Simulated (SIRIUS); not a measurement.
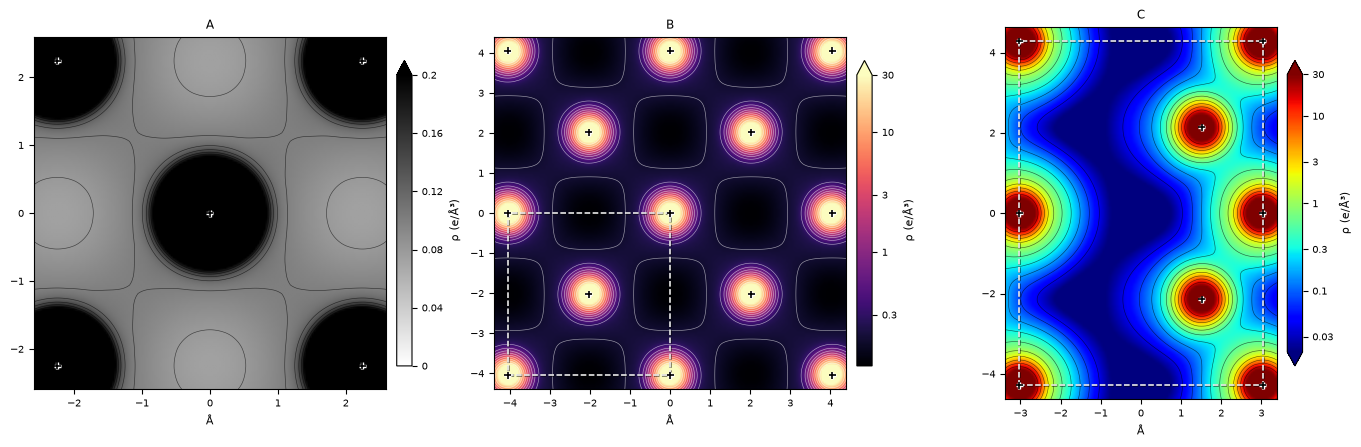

The electron density of 3 systems, each on a plane through atoms (crosses mark nuclei in the plane).

These are results of SIRIUS, Kohn-Sham DFT of a periodic cell, PBE, all-electron FP-LAPW, not measurements.

System 1: CuI, the (011) plane of the conventional cell. Space group F-43m.

```xyz
8
Lattice="6.0630 0.0000 0.0000 0.0000 0.0000 -6.0630 0.0000 6.0630 0.0000" Properties=species:S:1:pos:R:3 pbc="T T T"
I     3.0315    0.0000   -3.0315
I     0.0000    3.0315   -3.0315
I     0.0000    0.0000    0.0000
I     3.0315    3.0315    0.0000
Cu    4.5473    1.5157   -4.5473
Cu    1.5157    4.5473   -4.5473
Cu    1.5157    1.5157   -1.5157
Cu    4.5473    4.5473   -1.5157
```

System 2: Al, the (100) plane of the conventional cell. Space group Fm-3m.

```
Al
1.0
     4.04961    0.00000    0.00000
     0.00000    4.04961    0.00000
     0.00000    0.00000    4.04961
Al
4
Direct
  0.00000 0.00000 0.00000
  0.50000 0.50000 0.00000
  0.50000 0.00000 0.50000
  0.00000 0.50000 0.50000
```

System 3: Mg, the (010) plane of the conventional cell. Space group Fm-3m; a cell that goes back to a database of computed crystals (as listed there, or changed since), not necessarily the ambient phase.

```
Mg
1.0
     4.48851    0.00000    0.00000
     0.00000    4.48851    0.00000
     0.00000    0.00000    4.48851
Mg
4
Direct
  0.00000 0.00000 0.00000
  0.50000 0.50000 0.00000
  0.50000 0.00000 0.50000
  0.00000 0.50000 0.50000
```

> Match each panel to its system.

Panel A is system 3, Mg: the plane holds Mg. Mg–Mg (3.17 Å): ρ is about 0.1 e/Å³ halfway. Panel B is system 2, Al: the plane holds Al. Al–Al (2.86 Å): the density is about 0.2 e/Å³ at the midpoint. Panel C is system 1, CuI: the plane holds I and Cu. Cu–I (2.63 Å): ρ is about 0.41 e/Å³ halfway, with its minimum of 0.36 e/Å³ about 1.1 Å from Cu.

Cost: 3 timed runs behind this (PBE single point) took 10 s to 2.3 min of wall time each, on one thread of various AMD EPYC, Arm Neoverse and Intel Xeon processors. The hosts were shared with other jobs, which can slow a run.
